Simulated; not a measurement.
A periodic structure is given below.

```cif
data_structure
_symmetry_space_group_name_H-M 'F m -3 m'
_symmetry_Int_Tables_number 225
_cell_length_a 6.4352
_cell_length_b 6.4352
_cell_length_c 6.4352
_cell_angle_alpha 90.000
_cell_angle_beta 90.000
_cell_angle_gamma 90.000
_cell_volume 266.50
loop_
_atom_site_label
_atom_site_type_symbol
_atom_site_symmetry_multiplicity
_atom_site_Wyckoff_symbol
_atom_site_fract_x
_atom_site_fract_y
_atom_site_fract_z
_atom_site_occupancy
Mg1 Mg 8 c 0.25000 0.75000 0.75000 1
Si1 Si 4 a 0.00000 0.00000 0.00000 1
```

### Before looking at a picture, describe the arrangement of atoms.

It has the composition Mg2Si. Space group Fm-3m (No. 225), lattice face-centred cubic. Its structure type: antifluorite. One cell contains 8 Mg, 4 Si, 12 atoms in all. The coordination shell of Mg holds four Si in a tetrahedral arrangement at 2.79 Å. The neighbours of Si are eight Mg in a cubic arrangement at 2.79 Å. The bonds build a three-dimensional framework.

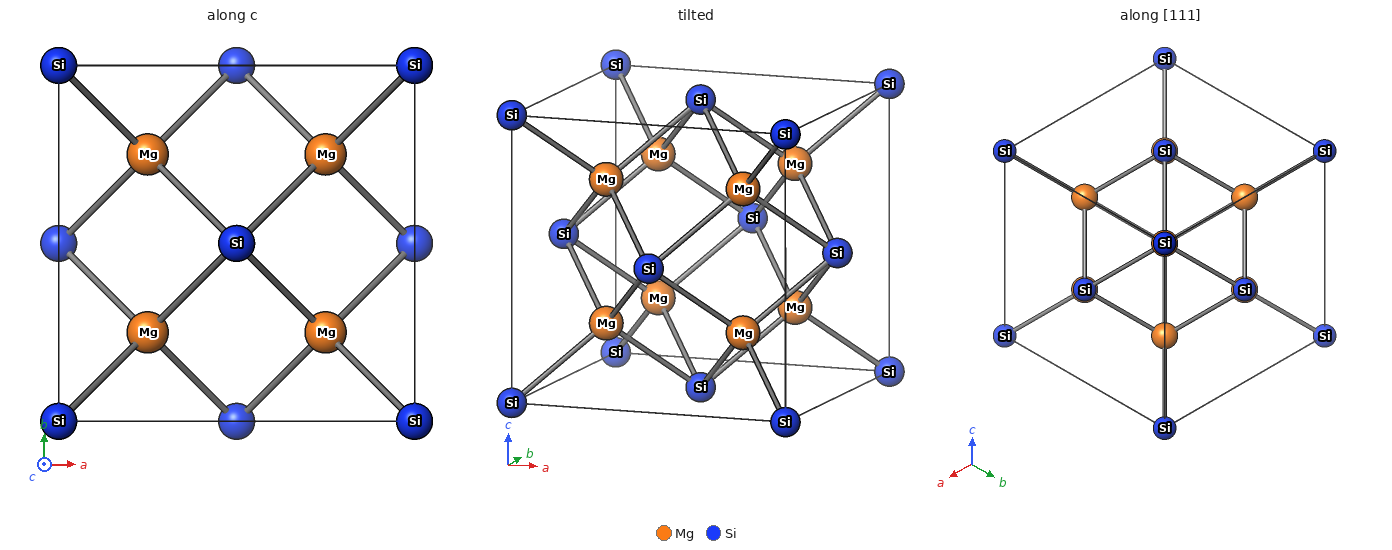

This ball-and-stick model is shown along the c axis, slightly off an axis and along [111]. Thin lines show the conventional unit cell, with boundary atoms drawn in all their periodic places.

The model was built from a structure as deposited in the Crystallography Open Database. The cell was then strained or its atoms displaced on purpose. The program was used for an electronic-structure calculation on it.

The PBEsol single point behind this (3 atoms in its input) took 2.1 s on one thread (processor not recorded). Launch command: `dft run input.yaml --threads 1 --pin off --max-ram 1331MiB --backend cpu --events-out ev --progress --plain --runs-dir out`. The program was a development build.
